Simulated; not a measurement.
## Geometry relaxation of LuGa$_{15}$P$_{16}$ (part 1 of 2)

System: LuGa$_{15}$P$_{16}$ (defect cell, 32 atoms in the cell).
Method: DFT PBEsol, scalar-relativistic, plane waves, PAW, no spin polarisation.

The structure derives from a Materials Project entry. It belongs to a series of runs on one base structure; here: Lu_Ga, charge +0, atoms relaxed at the host's cell.

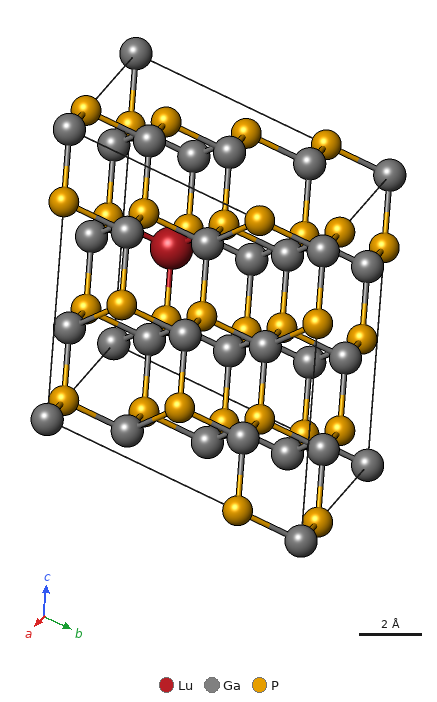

Figure 1. The structure as given in the input (ball-and-stick view of the cell of the calculation, seen slightly off an axis). Near neighbours in the crystal (not all of them lie inside the picture): Lu has 4 P at 2.35 Å; Ga has 4 P at 2.35 Å; P has 3 Ga at 2.35 Å and 1 Lu at 2.35 Å; P has 4 Ga at 2.35 Å.

Input:
```yaml
crystal:
  lattice:
    - [5.4384489087, -5.4384489087, 5.4384489087]
    - [-5.4384489087, 5.4384489087, 5.4384489087]
    - [-5.4384489087, -5.4384489087, -5.4384489087]
  atoms:
    - { symbol: Lu, position: [0.25, 0.25, 0.5] }
    - { symbol: Ga, position: [0.5, 0.25, 0.25] }
    - { symbol: Ga, position: [0.75, 0.25, 0.0] }
    - { symbol: Ga, position: [0.0, 0.5, 0.5] }
    - { symbol: Ga, position: [0.25, 0.5, 0.25] }
    - { symbol: Ga, position: [0.0, 0.25, 0.75] }
    - { symbol: Ga, position: [0.75, 0.75, 0.5] }
    - { symbol: Ga, position: [0.5, 0.5, 0.0] }
    - { symbol: Ga, position: [0.75, 0.5, 0.75] }
    - { symbol: Ga, position: [0.0, 0.75, 0.25] }
    - { symbol: Ga, position: [0.5, 0.0, 0.5] }
    - { symbol: Ga, position: [0.25, 0.75, 0.0] }
    - { symbol: Ga, position: [0.75, 0.0, 0.25] }
    - { symbol: Ga, position: [0.5, 0.75, 0.75] }
    - { symbol: Ga, position: [0.0, 0.0, 0.0] }
    - { symbol: Ga, position: [0.25, 0.0, 0.75] }
    - { symbol: P, position: [0.25, 0.0, 0.5] }
    - { symbol: P, position: [0.5, 0.0, 0.25] }
    - { symbol: P, position: [0.75, 0.0, 0.0] }
    - { symbol: P, position: [0.0, 0.25, 0.5] }
    - { symbol: P, position: [0.25, 0.25, 0.25] }
    - { symbol: P, position: [0.0, 0.0, 0.75] }
    - { symbol: P, position: [0.75, 0.5, 0.5] }
    - { symbol: P, position: [0.5, 0.25, 0.0] }
    - { symbol: P, position: [0.75, 0.25, 0.75] }
    - { symbol: P, position: [0.0, 0.5, 0.25] }
    - { symbol: P, position: [0.5, 0.75, 0.5] }
    - { symbol: P, position: [0.25, 0.5, 0.0] }
    - { symbol: P, position: [0.75, 0.75, 0.25] }
    - { symbol: P, position: [0.5, 0.5, 0.75] }
    - { symbol: P, position: [0.0, 0.75, 0.0] }
    - { symbol: P, position: [0.25, 0.75, 0.75] }
  host:
    lattice:
      - [0.0, 2.7192244544, 2.7192244544]
      - [2.7192244544, 0.0, 2.7192244544]
      - [2.7192244544, 2.7192244544, 0.0]
    atoms:
      - { symbol: Ga, position: [0.0, 0.0, 0.0] }
      - { symbol: P, position: [0.25, 0.25, 0.25] }
basis:
  ecutwfc: 420
  xc_grid: 2
kpoints:
  mp_grid: { grid: [2, 2, 2], shift: [0.5, 0.5, 0.5] }
hamiltonian:
  xc: pbesol
scf:
  occupations: { method: gaussian, width: 0.02 }
output:
  forces: true
  stress: false
  eigenvalues: true
  charged_corrections: { defect_position: [0.25, 0.25, 0.5] }
  write_density: true
  write_potential: true
  elf: true
  volumetric_format: npy
relax:
  adjacent_minimum: "off"
  f_tol: 0.03
  max_steps: 40
```

Launched with:
```bash
dft run input.yaml --threads 8 --pin off --max-ram 16384MiB --backend cpu --events-out ev --progress --plain --runs-dir out
```

What the program printed:
```
Engine: dft, aarch64-unknown-linux-gnu
Pseudopotentials: kind: paw
Pseudopotential: Lu, paw, valence charge 25, recommended cutoff 420 eV (normal), Lu.paw
Pseudopotential: Ga, paw, valence charge 13, recommended cutoff 420 eV (normal), Ga.paw
Pseudopotential: P, paw, valence charge 5, recommended cutoff 420 eV (normal), P.paw
Functional definition: PBEsol
  exchange = pbesol_x
  correlation = pbesol_c
Crystal: 32 atoms, lattice volume = 643.406 Å³
Basis set: ecut = 420 eV, 12623 PW (Γ), exchange–correlation on 128×128×128 points (8 copies of the dense FFT grid, shifted against one another)
Bands: 182, of which v1, the nominal top of the filled ones, is band 150 counted from 1 (149 counted from 0)
Symmetry: 24 space group operations
Space group: I-43m (ITA 217), of the structure as read, at distance tolerance 8.6e-5 Å
k-points: 2 of 8 (time reversal used)
Non-local potential: Lu, projectors of the file, l = 0: 3, l = 1: 2, l = 2: 2, l = 3: 3
Non-local potential: Ga, projectors of the file, l = 0: 2, l = 1: 2, l = 2: 3, l = 3: 1
Non-local potential: P, projectors of the file, l = 0: 2, l = 1: 2, l = 2: 2
PAW form: soft (Blöchl's): semilocal exchange-correlation on the pseudo side does not see the compensation charge
PAW frozen core: Lu, regenerated for the run's functional, and the local potential with it (the file was generated under x = pbe(κ = 0.804, μ = 0.2195149727645171), c = pbe(β = 0.06672455060314922))
PAW frozen core: Ga, regenerated for the run's functional, and the local potential with it (the file was generated under x = pbe(κ = 0.804, μ = 0.2195149727645171), c = pbe(β = 0.06672455060314922))
PAW frozen core: P, regenerated for the run's functional, and the local potential with it (the file was generated under x = pbe(κ = 0.804, μ = 0.2195149727645171), c = pbe(β = 0.06672455060314922))
PAW one-centre angular grid: Lu, 590 points (default); XC on 64 Gauss nodes
PAW one-centre angular grid: Ga, 590 points (default); XC on 64 Gauss nodes
PAW one-centre angular grid: P, 110 points (default); XC on 64 Gauss nodes
Initial density: superposition of atomic densities (neutral atoms: chi_scale 0, normalization atom), corrected by the library's trained network
Initial wavefunctions: pseudopotential atomic-orbital guess
Functional: x = pbesol(κ = 0.804, μ = 0.12345679012345678), c = pbesol(β = 0.046)
SCF iter   1: F=—  HF=-82612.102461 eV  |F-HF|=—  |Δ(HF+E_count)|=         —  Δρ=4.90e-3  dr2=2.09e-1  ethr=1.77e-3  ⟨swp⟩=7.0  Hψ=1594  notcnv=0  defer=7
preconditioner: auto → Resta (q_TF=auto, 2.403 Å⁻¹)  ε∞=4.5  [insulator: Δε(μ)=1.994 eV  Ē_g=13.585 eV  σ=0.020 eV  W_gap=1.00  n_scr=140 (ndim 8)  ℏωp=25.3 eV  f_vac=0.011  D(μ)=0.00/eV (n_scr^D=0)  ε∞_Penn≈4.5]
SCF iter   2: F=—  HF=-82612.048600 eV  |F-HF|=—  |Δ(HF+E_count)|=   5.39e-2  Δρ=2.17e-3  dr2=4.56e-2  ethr=6.98e-5  ⟨swp⟩=3.0  Hψ=741  notcnv=0  defer=49
SCF iter   3: F=—  HF=-82612.042427 eV  |F-HF|=—  |Δ(HF+E_count)|=   6.17e-3  Δρ=8.32e-4  dr2=5.08e-3  ethr=1.52e-5  ⟨swp⟩=3.0  Hψ=633  notcnv=0  defer=49
SCF iter   4: F=—  HF=-82612.041218 eV  |F-HF|=—  |Δ(HF+E_count)|=   1.21e-3  Δρ=4.63e-4  dr2=1.70e-3  ethr=1.69e-6  ⟨swp⟩=3.0  Hψ=962  notcnv=0  defer=49
SCF iter   5: F=—  HF=-82612.041246 eV  |F-HF|=—  |Δ(HF+E_count)|=   2.81e-5  Δρ=2.41e-4  dr2=3.63e-4  ethr=5.66e-7  ⟨swp⟩=3.0  Hψ=789  notcnv=0  defer=49
SCF iter   6: F=—  HF=-82612.041273 eV  |F-HF|=—  |Δ(HF+E_count)|=   2.69e-5  Δρ=7.86e-5  dr2=4.30e-5  ethr=1.21e-7  ⟨swp⟩=2.5  Hψ=607  notcnv=0  defer=49
SCF iter   7: F=-82612.041323 eV  HF=-82612.041319 eV  |F-HF|=4.00e-6  |Δ(HF+E_count)|=   4.57e-5  Δρ=2.59e-5  dr2=3.30e-6  ethr=7.50e-9  ⟨swp⟩=21.5  Hψ=4446  notcnv=0
SCF 1 converged in 7 iterations: F = -82612.041323 eV  dr2 = 3.30e-6
  greatest PAW one-centre occupation: 0.999 electrons in one spin orbital (limit 2), on the Lu atom at site 0 (counted from 0), in its partial waves of l = 0
relax step   1: F+E_penalty+E_count = -82612.04132262 eV  Δ(F+E_penalty+E_count) = +0.000e0 eV  max|allowed force component| = 1.771e0 eV/Å  Δτ_max = 0.0000 Å  (7 SCF iters, dr2 threshold 2.25e-5 eV, accepted)
Initial density: handed on by an earlier stage of this run
Initial wavefunctions: those handed on with the density
iter 1 solved again at ethr=3.37e-4 eV; its pass at ethr=3.10e-3 eV (dr2=1.01e0 eV) is discarded
SCF iter   1: F=—  HF=-82613.508299 eV  |F-HF|=—  |Δ(HF+E_count)|=         —  Δρ=7.99e-3  dr2=1.01e0  ethr=3.37e-4  ⟨swp⟩=2.0  Hψ=1765  notcnv=0  defer=39
preconditioner: auto → Resta (q_TF=auto, 2.403 Å⁻¹)  ε∞=4.4  [insulator: Δε(μ)=2.003 eV  Ē_g=13.653 eV  σ=0.020 eV  W_gap=1.00  n_scr=140 (ndim 8)  ℏωp=25.3 eV  f_vac=0.004  D(μ)=0.00/eV (n_scr^D=0)  ε∞_Penn≈4.4]
SCF iter   2: F=—  HF=-82613.291127 eV  |F-HF|=—  |Δ(HF+E_count)|=   2.17e-1  Δρ=3.76e-3  dr2=1.41e-1  ethr=3.37e-4  ⟨swp⟩=3.5  Hψ=461  notcnv=0  defer=39
SCF iter   3: F=—  HF=-82613.265100 eV  |F-HF|=—  |Δ(HF+E_count)|=   2.60e-2  Δρ=8.43e-4  dr2=4.88e-3  ethr=4.71e-5  ⟨swp⟩=3.5  Hψ=746  notcnv=0  defer=53
SCF iter   4: F=—  HF=-82613.265390 eV  |F-HF|=—  |Δ(HF+E_count)|=   2.90e-4  Δρ=4.30e-4  dr2=1.20e-3  ethr=1.63e-6  ⟨swp⟩=3.0  Hψ=879  notcnv=0  defer=53
SCF iter   5: F=—  HF=-82613.264743 eV  |F-HF|=—  |Δ(HF+E_count)|=   6.47e-4  Δρ=1.85e-4  dr2=4.56e-4  ethr=3.99e-7  ⟨swp⟩=3.0  Hψ=629  notcnv=0  defer=53
SCF iter   6: F=—  HF=-82613.264514 eV  |F-HF|=—  |Δ(HF+E_count)|=   2.28e-4  Δρ=6.13e-5  dr2=3.43e-5  ethr=1.52e-7  ⟨swp⟩=3.0  Hψ=734  notcnv=0  defer=53
SCF iter   7: F=-82613.264511 eV  HF=-82613.264522 eV  |F-HF|=1.07e-5  |Δ(HF+E_count)|=   7.93e-6  Δρ=3.17e-5  dr2=7.91e-6  ethr=1.14e-8  ⟨swp⟩=24.0  Hψ=4535  notcnv=0
SCF 2 converged in 7 iterations: F = -82613.264511 eV  dr2 = 7.91e-6
  greatest PAW one-centre occupation: 0.998 electrons in one spin orbital (limit 2), on the Lu atom at site 0 (counted from 0), in its partial waves of l = 0
relax step   2: F+E_penalty+E_count = -82613.26451140 eV  Δ(F+E_penalty+E_count) = -1.223e0 eV  max|allowed force component| = 1.213e-1 eV/Å  Δτ_max = 0.1952 Å  (7 SCF iters, dr2 threshold 1.00e-4 eV, accepted)
SCF iter   1: F=—  HF=-82613.280361 eV  |F-HF|=—  |Δ(HF+E_count)|=         —  Δρ=8.91e-4  dr2=1.26e-2  ethr=4.61e-5  ⟨swp⟩=4.0  Hψ=609  notcnv=0  defer=53
preconditioner: auto → Resta (q_TF=auto, 2.403 Å⁻¹)  ε∞=4.5  [insulator: Δε(μ)=2.007 eV  Ē_g=13.326 eV  σ=0.020 eV  W_gap=1.00  n_scr=140 (ndim 8)  ℏωp=25.0 eV  f_vac=0.004  D(μ)=0.00/eV (n_scr^D=0)  ε∞_Penn≈4.5]
SCF iter   2: F=—  HF=-82613.277898 eV  |F-HF|=—  |Δ(HF+E_count)|=   2.46e-3  Δρ=4.00e-4  dr2=1.31e-3  ethr=4.21e-6  ⟨swp⟩=2.0  Hψ=552  notcnv=0  defer=53
SCF iter   3: F=—  HF=-82613.277661 eV  |F-HF|=—  |Δ(HF+E_count)|=   2.37e-4  Δρ=1.34e-4  dr2=9.36e-5  ethr=4.37e-7  ⟨swp⟩=2.5  Hψ=761  notcnv=0  defer=53
SCF iter   4: F=—  HF=-82613.277884 eV  |F-HF|=—  |Δ(HF+E_count)|=   2.23e-4  Δρ=8.71e-5  dr2=3.47e-5  ethr=3.12e-8  ⟨swp⟩=3.0  Hψ=790  notcnv=0  defer=53
SCF iter   5: F=—  HF=-82613.277877 eV  |F-HF|=—  |Δ(HF+E_count)|=   6.65e-6  Δρ=2.22e-5  dr2=2.90e-6  ethr=1.16e-8  ⟨swp⟩=3.0  Hψ=583  notcnv=0  defer=53
SCF iter   6: F=-82613.277877 eV  HF=-82613.277877 eV  |F-HF|=1.53e-7  |Δ(HF+E_count)|=   3.64e-8  Δρ=6.04e-6  dr2=2.55e-7  ethr=3.07e-10  ⟨swp⟩=19.5  Hψ=4277  notcnv=0
SCF 3 converged in 6 iterations: F = -82613.277877 eV  dr2 = 2.55e-7
relax step   3: F+E_penalty+E_count = -82613.27787694 eV  Δ(F+E_penalty+E_count) = -1.337e-2 eV  max|allowed force component| = 1.883e-2 eV/Å  Δτ_max = 0.0199 Å  (6 SCF iters, dr2 threshold 9.20e-7 eV, accepted)
iter 1 solved again at ethr=8.48e-11 eV; its pass at ethr=3.10e-3 eV (dr2=2.54e-7 eV) is discarded
SCF iter   1: F=—  HF=-82613.277867 eV  |F-HF|=—  |Δ(HF+E_count)|=         —  Δρ=6.04e-6  dr2=2.54e-7  ethr=8.48e-11  ⟨swp⟩=1.0  Hψ=856  notcnv=0
preconditioner: auto → Resta (q_TF=auto, 2.403 Å⁻¹)  ε∞=4.5  [insulator: Δε(μ)=2.007 eV  Ē_g=13.323 eV  σ=0.020 eV  W_gap=1.00  n_scr=140 (ndim 8)  ℏωp=25.0 eV  f_vac=0.004  D(μ)=0.00/eV (n_scr^D=0)  ε∞_Penn≈4.5]
SCF iter   2: F=-82613.277877 eV  HF=-82613.277877 eV  |F-HF|=1.49e-8  |Δ(HF+E_count)|=   9.88e-6  Δρ=3.20e-6  dr2=9.39e-8  ethr=3.33e-11  ⟨swp⟩=8.0  Hψ=2902  notcnv=0
SCF 4 converged in 2 iterations: F = -82613.277877 eV  dr2 = 9.39e-8
relax step   4: F+E_penalty+E_count = -82613.27787706 eV  Δ(F+E_penalty+E_count) = -1.240e-7 eV  max|allowed force component| = 1.884e-2 eV/Å  Δτ_max = 0.0000 Å  (2 SCF iters, accepted)
```

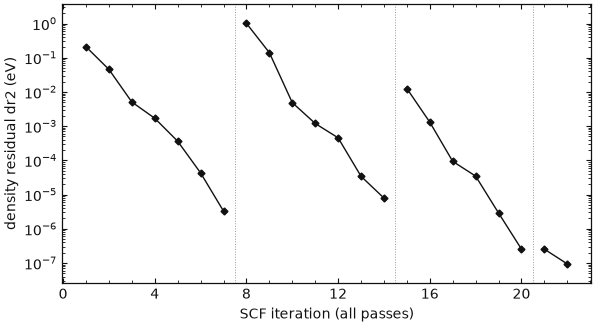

Figure 2. Convergence of the self-consistent field: density residual dr2 against the SCF iteration. The dotted lines part the SCF passes of the relaxation: geometry steps, rejected trials and re-solves on a re-selected basis. The passes take 7, 7, 6 and 2 iterations.

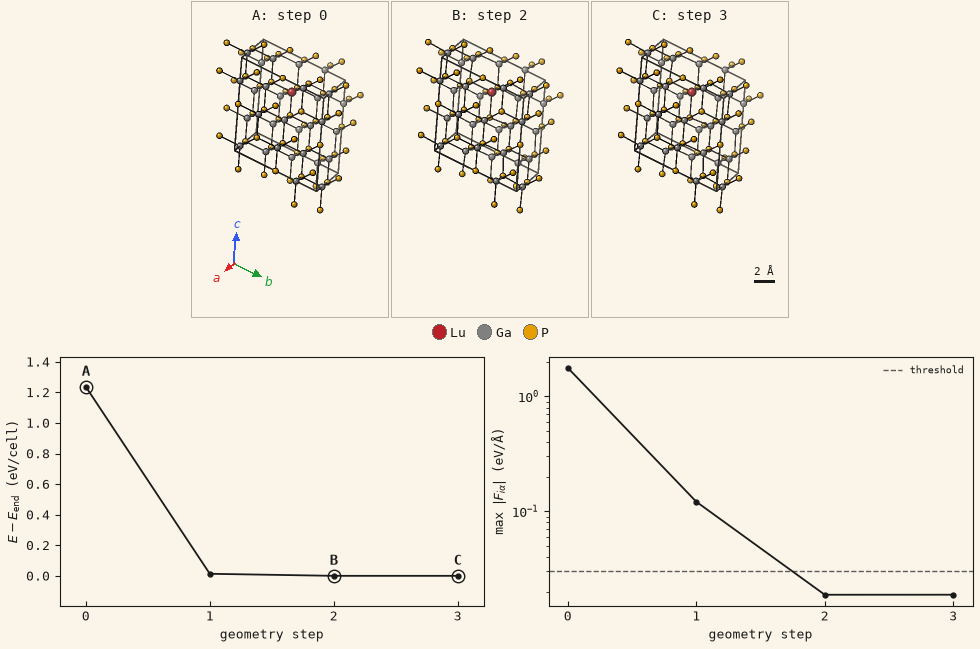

Figure 3. Frames of the relaxation (ball-and-stick view of the cell of the calculation (origin shifted), with bonded neighbours outside it, seen slightly off an axis) above the curves, on which the letters mark them (the first geometry is step 0 here and step 1 in the log).

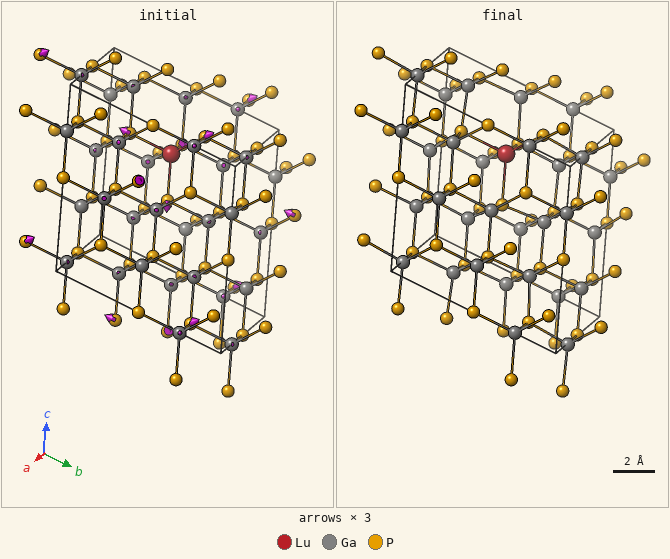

Figure 4. Before (left) and after (right) the relaxation, at one scale (ball-and-stick view of the cell of the calculation (origin shifted), with bonded neighbours outside it, seen slightly off an axis). The pink arrows give the displacements, magnified 3 times. Over 3 geometry steps the energy falls by 1.237 eV per cell of the calculation. The largest force component goes from 1.8 to 0.019 eV/Å. The largest moves, 0.22 Å, are those of P17, P20, P21 and P30. By element the largest moves are P 0.22 Å, Ga 0.05 Å. Lu stays in place. The cell stays as it was. Among the contacts that change: Lu1–P17 2.355 → 2.570 Å, Ga10–P17 2.355 → 2.334 Å, Ga12–P18 2.355 → 2.336 Å. Among the angles that change: P17–Ga11–P27 109.5° → 104.8°, Lu1–P21–Ga2 109.5° → 105.2°, Ga2–P21–Ga5 109.5° → 113.3°. (Atoms are counted from 1 in the order of the input.)

```
SCF converged after 2 iterations
Free energy (F): -82613.277877 eV
Harris-Foulkes:  -82613.277877 eV  (|F-HF|=1.49e-8)
Internal energy: -82613.277877 eV  (E = F + TS)
E sigma→0 (E₀):  -82613.277877 eV
Fermi energy:    7.923051 eV
--- Per-component energies (eV) ---
  E_band       = -922.866627
  E_kinetic    = 3297.279472
  E_local      = -40894.109881  (includes V_loc(G=0)·N_el)
  E_nonlocal   = 7520.501319
  E_hartree    = 18603.861291
  E_xc         = -2229.885081
  E_vxc        = -2112.794357  (∫ρ·V_xc dr)
  E_paw        = -45364.472000  (= ΣΔE_a)
  E_vpaw       = -5941.476432  (= ΣTr[D̂ρ^β])
  E_aug_tail   = -0.001520  (compensation charges beyond the density's cutoff)
  E_ewald      = -23561.325848
  E_core_change = 14.874372  (= ΣΔE_core)
  E_smearing   = -0.000000  (= −TS)
  E_closure    = 0.000000  (closes the sum)
  Σ components = -82613.277877   (vs F -82613.277877, Δ=0.00e0)
--- Forces (eV/Å), atoms counted from 1 ---
  atom   1  Lu     0.00000000     0.00000000     0.00000000
  atom   2  Ga    -0.01207576     0.01724941    -0.01207576
  atom   3  Ga     0.00000000     0.00000000     0.00000000
  atom   4  Ga     0.01207576    -0.01207576    -0.01724941
  atom   5  Ga     0.01724941    -0.01207576    -0.01207576
  atom   6  Ga     0.01207576     0.01724941     0.01207576
  atom   7  Ga     0.00000000    -0.00000000     0.00000000
  atom   8  Ga     0.01207576     0.01207576     0.01724941
  atom   9  Ga    -0.01724941     0.01207576    -0.01207576
  atom  10  Ga    -0.01207576    -0.01724941     0.01207576
  atom  11  Ga    -0.01207576     0.01207576    -0.01724941
  atom  12  Ga    -0.00000000     0.00000000     0.00000000
  atom  13  Ga    -0.01724941    -0.01207576     0.01207576
  atom  14  Ga     0.01207576    -0.01724941    -0.01207576
  atom  15  Ga    -0.01207576    -0.01207576     0.01724941
  atom  16  Ga     0.01724941     0.01207576     0.01207576
  atom  17  P     -0.00351684     0.00351684     0.00351684
  atom  18  P      0.01883891     0.01518350    -0.01518350
  atom  19  P     -0.01518350     0.01883891     0.01518350
  atom  20  P      0.00351684    -0.00351684     0.00351684
  atom  21  P     -0.00351684    -0.00351684    -0.00351684
  atom  22  P      0.01518350     0.01518350    -0.01883891
  atom  23  P     -0.01518350     0.01518350     0.01883891
  atom  24  P      0.01518350    -0.01883891     0.01518350
  atom  25  P     -0.01518350    -0.01883891    -0.01518350
  atom  26  P      0.01518350     0.01883891    -0.01518350
  atom  27  P      0.01518350    -0.01518350     0.01883891
  atom  28  P     -0.01883891     0.01518350     0.01518350
  atom  29  P     -0.01518350    -0.01518350    -0.01883891
  atom  30  P      0.00351684     0.00351684    -0.00351684
  atom  31  P      0.01883891    -0.01518350     0.01518350
  atom  32  P     -0.01883891    -0.01518350    -0.01518350
  max |Σ_I F_I| component: 2.78e-17 eV/Å
--- Band table (eV) ---
```

The PBEsol relaxation behind this (32 atoms in its input) needed 35 s on 8 threads of Arm Neoverse V1, with a peak memory of 1.5 GiB. The machine was shared with other jobs. The program was a development build.
